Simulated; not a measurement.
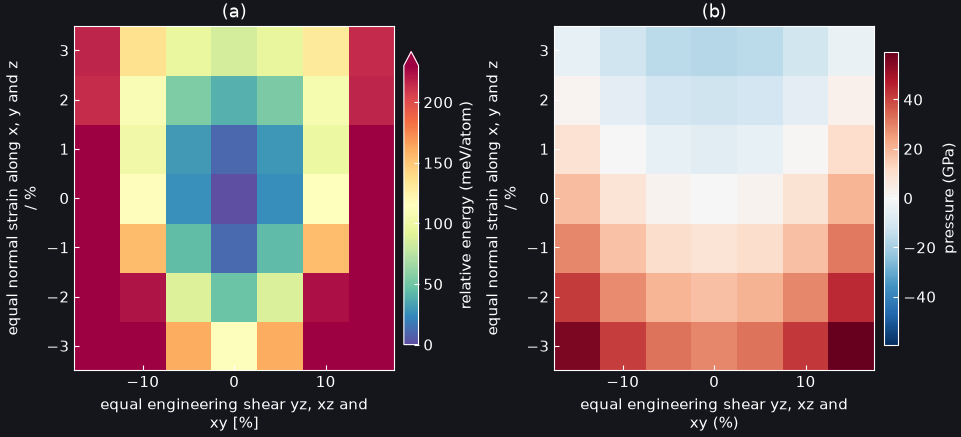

Pt (Fm-3m, No. 225; 1 atom in the cell). 
- The energy is mapped over two homogeneous strains (x, y and z along the cube axes).
- The first coordinate is: equal engineering shear yz, xz and xy; the second: equal normal strain along x, y and z.
- Nothing is relaxed (symmetry fixes all fractional coordinates).
- The scan uses a 7 × 7 grid.
- Points are written as (first, second).
- Energies are in meV/atom, from the lowest grid point.
- All numbers below come from an electronic-structure code, DFT PBE, scalar-relativistic, plane waves, PAW. Settings: cutoff 420 eV, k-mesh 20×20×20, gaussian smearing 0.15 eV, no spin polarisation.

Panel (a) is the energy and panel (b) the computed pressure on the same grid.

Drawn: one coloured cell a grid point, one colour for all values above the top of the scale.

### How does the pressure vary over the map, and what is it at the lowest grid point?

It runs from −17 GPa at (0 %, 3 %) to 59 GPa at (15 %, −3 %). At the lowest grid point, (0 %, 0 %), it is 0 GPa.

PAW datasets: the set soft_1.

Run time: the run behind this took 13 min of wall time on one thread of Arm Neoverse N1. Launch command: `dft run input.yaml --threads 1 --pin off --max-ram 2048MiB --backend cpu --events-out ev --progress --plain --runs-dir out`. The host was shared, and the program was a development build.
